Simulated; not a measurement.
The calculation's input:

```
crystal:
  lattice:
    - [5.5212, 0.0, 0.0]
    - [0.0, 7.789, 0.0]
    - [0.0, 0.0, 5.4768]
  atoms:
    - { symbol: Na, position: [0.518, 0.25, 0.0023] }
    - { symbol: Na, position: [0.482, 0.75, 0.9977] }
    - { symbol: Na, position: [0.982, 0.75, 0.5023] }
    - { symbol: Na, position: [0.018, 0.25, 0.4977] }
    - { symbol: Ta, position: [0.0, 0.0, 0.0] }
    - { symbol: Ta, position: [0.0, 0.5, 0.0] }
    - { symbol: Ta, position: [0.5, 0.0, 0.5] }
    - { symbol: Ta, position: [0.5, 0.5, 0.5] }
    - { symbol: O, position: [0.9899, 0.25, 0.9384] }
    - { symbol: O, position: [0.0101, 0.75, 0.0616] }
    - { symbol: O, position: [0.5101, 0.75, 0.4384] }
    - { symbol: O, position: [0.4899, 0.25, 0.5616] }
    - { symbol: O, position: [0.2845, 0.031, 0.2143] }
    - { symbol: O, position: [0.7155, 0.531, 0.7857] }
    - { symbol: O, position: [0.2155, 0.969, 0.7143] }
    - { symbol: O, position: [0.7845, 0.469, 0.2857] }
    - { symbol: O, position: [0.7155, 0.969, 0.7857] }
    - { symbol: O, position: [0.2845, 0.469, 0.2143] }
    - { symbol: O, position: [0.7845, 0.031, 0.2857] }
    - { symbol: O, position: [0.2155, 0.531, 0.7143] }
kpoints:
  mp_grid: { grid: [5, 3, 5] }
scf:
  occupations: { method: fermi_dirac, width: 0.02 }
hamiltonian:
  xc: pbe
  pseudopotentials: { kind: paw }
output:
  forces: true
  stress: true
  populations: true
  efg:
    quadrupole_moments_barn: { Na: 0.104, Ta: 3.17, O: -0.02558 }
    contact_densities: true
  write_density: true
  write_potential: true
  elf: true
  volumetric_format: npy
relax:
  f_tol: 0.02
  max_steps: 60
```

Run with:

```sh
dft run input.yaml --threads 1 --pin off --max-ram 3072MiB --backend cpu --events-out ev --progress --plain --runs-dir out
```

Below, planes, directions and counts refer to the conventional cell (a = 5.52 Å, b = 7.79 Å, c = 5.48 Å, α = 90.00°, β = 90.00°, γ = 90.00°).

The fields are those of the relaxed geometry.

Space group Pnma; computed pressure about 4 GPa in this cell.

These are results of an electronic-structure code, DFT, PBE, plane-wave PAW, default files, scalar-relativistic, not measurements.

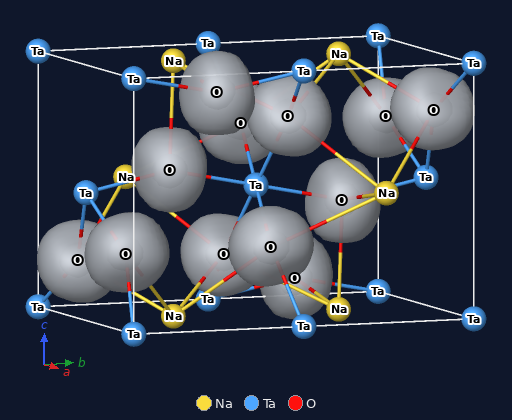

NaTaO$_{3}$. Isosurface of the electron localisation function at 0.7 (grey), seen slightly off an axis. Only the valence region is drawn (cores and ρ < 0.01 e/Å³ removed). Sticks mark near contacts.

Q: Describe the localisation domains.

A: The ELF exceeds this value in twelve regions wrapped around O (the valence shell of each), counted in one cell of 20 atoms. Any copies at cell faces, edges or corners count once.

Values along the shortest contacts:
Ta–O (1.99 Å): the ELF peaks at about 0.80 in the valence shell of O, 0.6 Å from its nucleus, and drops to about 0.20 between the two atoms; no shared electron pair shows on this line. Na–O (2.39 Å): the ELF is about 0.15 at the midpoint; a closed-shell, largely ionic contact.

The run behind this (20 atoms in its input) took 78 s on one thread of Intel Xeon Platinum 8488C (Sapphire Rapids), with a peak memory of 0.78 GiB. The host was shared, so the time is rough. The program was a development build.
